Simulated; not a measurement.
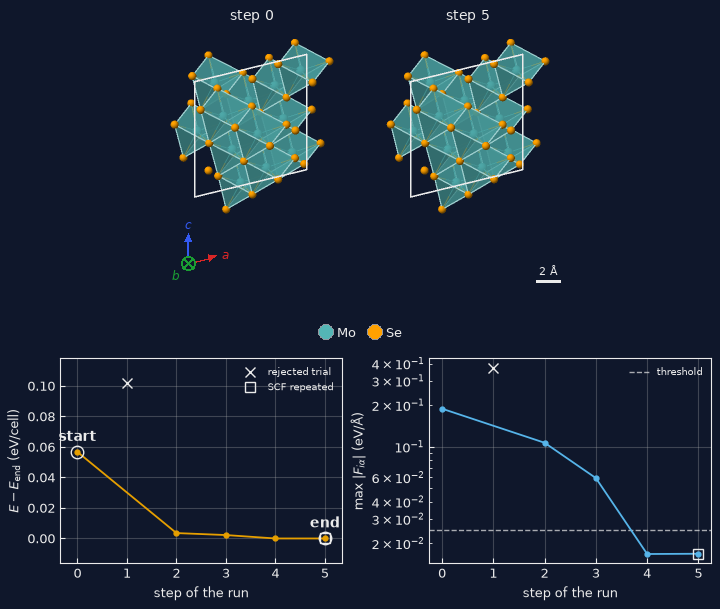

First and last geometry of a relaxation of a defect cell of composition Mo6Se13, with the history of the run. The picture is a polyhedral view of the cell of the calculation, seen along the b axis.

Case: Mo vacancy (site a), charge +0, atoms relaxed at the host's cell, started again with a moment of 0 muB.

All numbers below come from DFT PBE, scalar-relativistic, plane waves, PAW. (plane-wave cutoff 420 eV; k-point mesh 2 × 2 × 2; occupations gaussian; smearing width 0.01 eV; mesh shifted by (0.5, 0.5, 0.5); no spin polarisation; atoms relaxed in a fixed cell; force threshold 0.025 eV/Å; at most 45 steps)

Q: Read the history and describe the run.

A: It converged. The largest moves, 0.047 Å, are those of Se atoms. Largest moves by element: Se 0.047 Å, Mo 0.030 Å. The cell stays as it was. Among the contacts that change: Mo–Se 2.541 → 2.550 Å. Among the angles between lasting bonds that change: Se–Mo–Se 80.8° → 83.3°. The energy falls by 56.7 meV per cell of the calculation in 3 accepted moves (5 points after the start). Largest force component: 0.19 eV/Å at the start, 0.017 eV/Å at the end. The line search rejected the trial step at point 1 of the run, counted from 0. 1 step only repeated the SCF at the same geometry. Cost: 100 s on 4 threads of Intel(R) Xeon(R) 6975P-C (Granite Rapids), on a shared host, peak memory 3.2 GiB.

```tsv
step	E − E(0), meV/atom	largest force component, eV/Å	note
0	0.00	0.1889	
1	1.19	0.3747	rejected
2	-1.40	0.1070	
3	-1.43	0.0594	
4	-1.49	0.0168	
5	-1.49	0.0168	same geometry, SCF repeated
```
